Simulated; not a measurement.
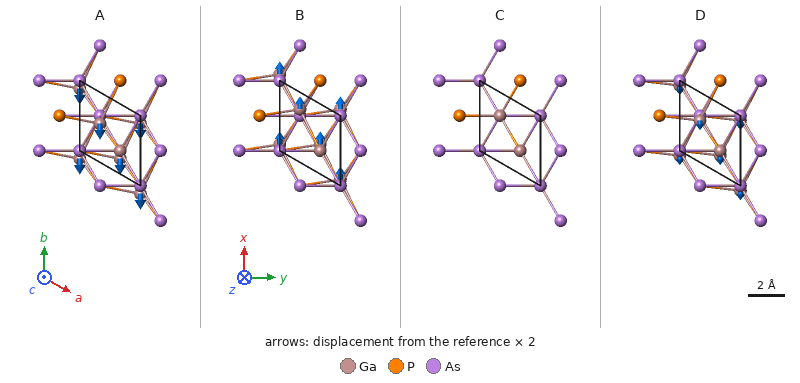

A scan of a crystal of Ga2AsP (R3m): a Ga atom (one in each cell of 4 atoms) is moved along Cartesian [1 0 0], all else fixed. The picture is a ball-and-stick view of the conventional cell (3 times the calculation's cell), seen along the c axis. Blue arrows: displacements from the reference. Lengths and directions refer to the drawn axes.

The calculation used DFT r2SCAN, scalar-relativistic, plane waves, PAW. Settings: plane-wave cutoff 500 eV; k-point mesh 12 × 12 × 12; occupations gaussian; smearing width 0.05 eV; no spin polarisation. Energies (free energies at the smearing named) are counted from the cell as listed in its source, which wasn't relaxed.

### Order these geometries by energy, lowest first.

Lowest first: C (the displacement 0.00 Å, 0 meV/cell), D (the displacement −0.27 Å, 335 meV/cell), B (the displacement 0.36 Å, 606 meV/cell), A (the displacement −0.45 Å, 966 meV/cell). Over the whole scan: of the computed points the lowest is at the displacement 0.00 Å, 0 meV/cell. A fit over the points gives a curvature at zero of about 9.1 eV/Å². The well is symmetric. At the highest point the shortest interatomic distance is 2.04 Å, against 2.36 Å in the reference. The distortion takes the space group from R3m to P1.

Time and hardware: 5 of the runs behind this (r2SCAN single point; inputs of 4 atoms) took 2.9 to 3.3 min of wall time each (median 3.2 min), on 2 threads of Arm Neoverse V2. Launch command: `dft run input.yaml --threads 2 --pin off --max-ram 5120MiB --backend cpu --events-out ev --progress --plain --runs-dir out`. The hosts were shared with other jobs. The program was a development build.
